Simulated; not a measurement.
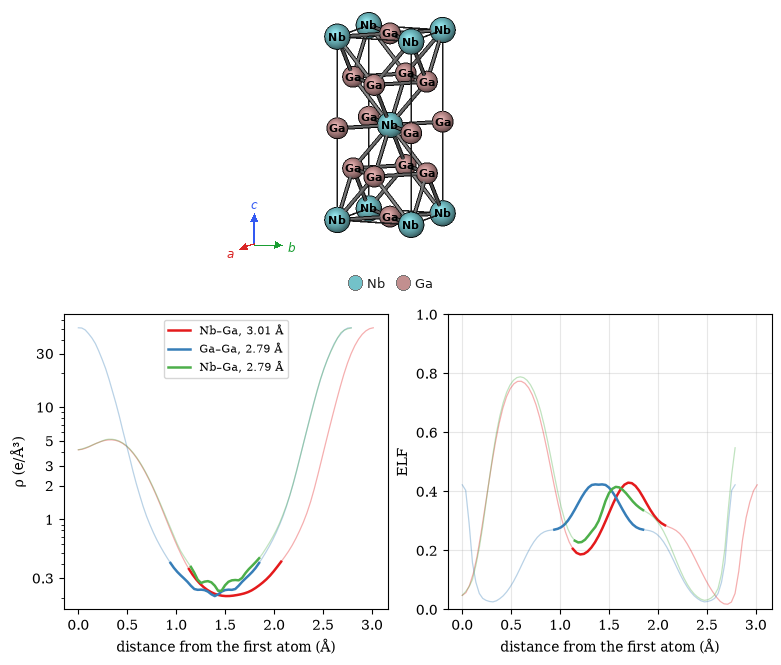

NbGa₃. Valence pseudo-density and ELF along straight lines between neighbouring atoms. Thin, pale parts lie inside the atomic spheres. The structure is drawn too.

Space group I4/mmm; changed on purpose from its base cell (volume × 1.10, shape and atoms relaxed); computed pressure about −9 GPa in this cell.

The calculation used DFT PBE, scalar-relativistic, plane waves, PAW.

In a PAW calculation such maps are meaningful between the atoms, not at the nuclei.

Input

```
crystal:
  lattice:
    - [-1.9722465375, 1.9722465375, 4.5512005031]
    - [1.9722465375, -1.9722465375, 4.5512005031]
    - [1.9722465375, 1.9722465375, -4.5512005031]
  atoms:
    - { symbol: Nb, position: [0.0, 0.0, 0.0] }
    - { symbol: Ga, position: [0.5, 0.5, 0.0] }
    - { symbol: Ga, position: [0.75, 0.25, 0.5] }
    - { symbol: Ga, position: [0.25, 0.75, 0.5] }
basis:
  ecutwfc: 420
kpoints:
  mp_grid: { grid: [16, 16, 16] }
hamiltonian:
  xc: pbe
scf:
  occupations: { method: gaussian, width: 0.1 }
output:
  forces: true
  stress: true
  eigenvalues: true
  write_density: true
  write_potential: true
  elf: true
  volumetric_format: npy
relax:
  adjacent_minimum: "off"
  f_tol: 0.01
  max_steps: 30
  cell: { stress_tol: 0.1, fix: [volume] }
```

Launched as:

```sh
dft run input.yaml --threads 1 --pin off --max-ram 2560MiB --backend cpu --events-out ev --progress --plain --runs-dir out
```

Below, planes, directions and counts refer to the conventional cell (a = 3.94 Å, b = 3.94 Å, c = 9.11 Å, α = 90.00°, β = 90.00°, γ = 90.00°).

The fields are those of the relaxed geometry.

### Compare the contacts.

Nb–Ga (3.01 Å): ρ at the midpoint is about 0.21 e/Å³; the ELF is about 0.35 at the midpoint: no shared electron pair shows on this line.
Ga–Ga (2.79 Å): the density is about 0.21 e/Å³ at the midpoint; the ELF is about 0.40 at the midpoint.
Nb–Ga (2.79 Å): the density is about 0.26 e/Å³ at the midpoint; the ELF is about 0.30 at the midpoint.

Time and hardware: the PBE fixed-volume relaxation behind this (4 atoms in its input) took 80 s of wall time on one thread of AMD EPYC 9R45 (Zen 5). The host was shared with other jobs. The program was a development build.
